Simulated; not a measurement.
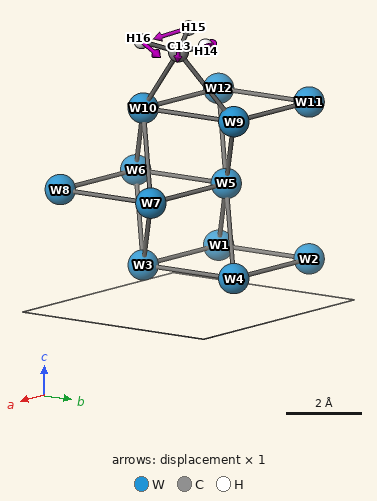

This is a constrained relaxation of a slab of composition H3W12C (cut from the Im-3m phase). The starting structure is drawn; purple arrows show the displacements, at their true length.

A ball-and-stick model of the cell of the calculation, outlined in the plane, without the vacuum (origin shifted), seen from a free direction.

Case: 1 CH3 a cell, anchor, over a hollow W-W-W site. The slab is the (1 1 0) face of W with CH3 on it. 4 atoms are held fixed.

Computed with an electronic-structure code, DFT PBE+D3(BJ), scalar-relativistic, plane waves, PAW. Set-up: plane-wave cutoff 420 eV; k-point mesh 4 × 4 × 1; occupations gaussian; smearing width 0.1 eV; collinear spin; dipole correction; atoms relaxed in a fixed cell; force threshold 0.04 eV/Å; at most 100 steps.

Atoms of which element are displaced furthest, and by how much?

Hydrogen: up to 1.01 Å, against 0.31 Å for carbon.

Describe the change and its energy.

The energy falls by 0.836 eV per cell of the calculation in 8 accepted moves (9 points after the start). Largest force component left free by the constraints: 1 eV/Å at the start, 0.019 eV/Å at the end. 1 step only repeated the SCF at the same geometry. The largest move is that of H15, 1.01 Å at 75° to the normal (−c side). Largest moves by element: H 1.01 Å, C 0.31 Å, W 0.07 Å. The lattice vectors keep their values. Near-neighbour distances that change, for instance: W10–C13 2.655 → 2.404 Å, W9–C13 2.494 → 2.275 Å, W6–W10 2.696 → 2.747 Å, W9–W10 2.736 → 2.781 Å. Bond angles that change, for instance: W11–C13–H14 88.5° → 126.3°, W10–C13–H16 94.0° → 128.5°, W9–C13–H15 93.4° → 127.2°. The program noted that the starting moments weren't kept.

Limits of the set-up: the periodic images lie only 5.5 Å apart, so the values are limited by the cell's size.

Cost: the PBE+D3(BJ) relaxation behind this (16 atoms in its input) took 3.4 min of wall time on 8 threads of Arm Neoverse V2, with a peak memory of 3 GiB. Launch command: `dft run input.yaml --threads 8 --pin off --max-ram 20480MiB --backend cpu --events-out ev --progress --plain --runs-dir out`. The host was shared, and the program was a development build.
